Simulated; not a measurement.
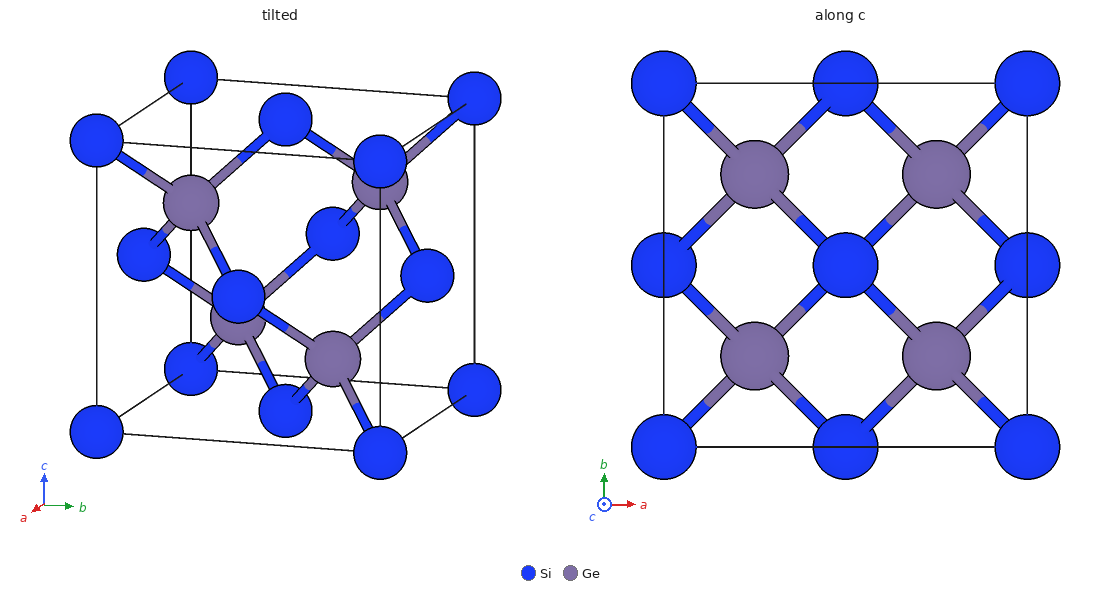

Structure drawing (ball-and-stick), viewed slightly off an axis and along the c axis. The frame is the conventional unit cell; atoms at its boundary are shown with their periodic copies. Cell: a = 5.60 Å, b = 5.60 Å, c = 5.60 Å, α = 90.00°, β = 90.00°, γ = 90.00°.

Starting structure: a structure listed in the Materials Project. Earlier steps of the study may have refined or changed the cell and positions. The program was used for an electronic-structure calculation on it.

**What structure is drawn here?**

The solid is SiGe. Space group: F-43m (No. 216). Lattice: face-centred cubic. Its structure type: zinc blende (sphalerite type). Atoms per cell: 8 (4 Si, 4 Ge). Around each Si lie four Ge in a tetrahedral arrangement at about 2.4 Å. The Ge atoms are each bonded to four Si in a tetrahedral arrangement at about 2.4 Å. The bonds build a three-dimensional framework.

All computed values are from DFT PBE, scalar-relativistic, plane waves, PAW. Settings: an energy cutoff of 420 eV, k-points about 0.24 Å⁻¹ apart, Gaussian smearing of 0.02 eV, no spin polarisation.

**How large a gap does the method give, if there is one?**

A semiconductor at this level, with a gap of 0.61 eV, indirect.

**State the Bader charges by element.**

Si +0.23 e; Ge -0.23 e.

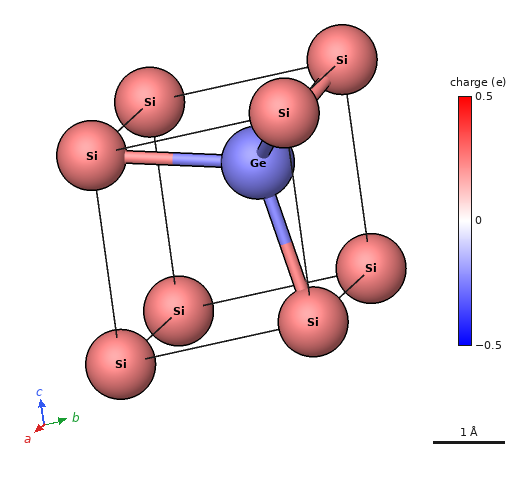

The atoms coloured by those charges. The run's cell of 2 atoms is drawn, so axes and origin can differ from the first picture.

**Are forces and stress small enough to call this relaxed?**

Yes. All forces vanish to within 0.01 eV/Å. The pressure is 0.0 GPa, close to zero.

The PBE single point behind this (2 atoms in its input) took 29 s of wall time on one thread of Arm Neoverse V1. Launch command: `dft run input.yaml --threads 1 --pin off --max-ram 2560MiB --backend cpu --events-out ev --progress --plain --runs-dir out`. The host was shared, and the program was a development build.
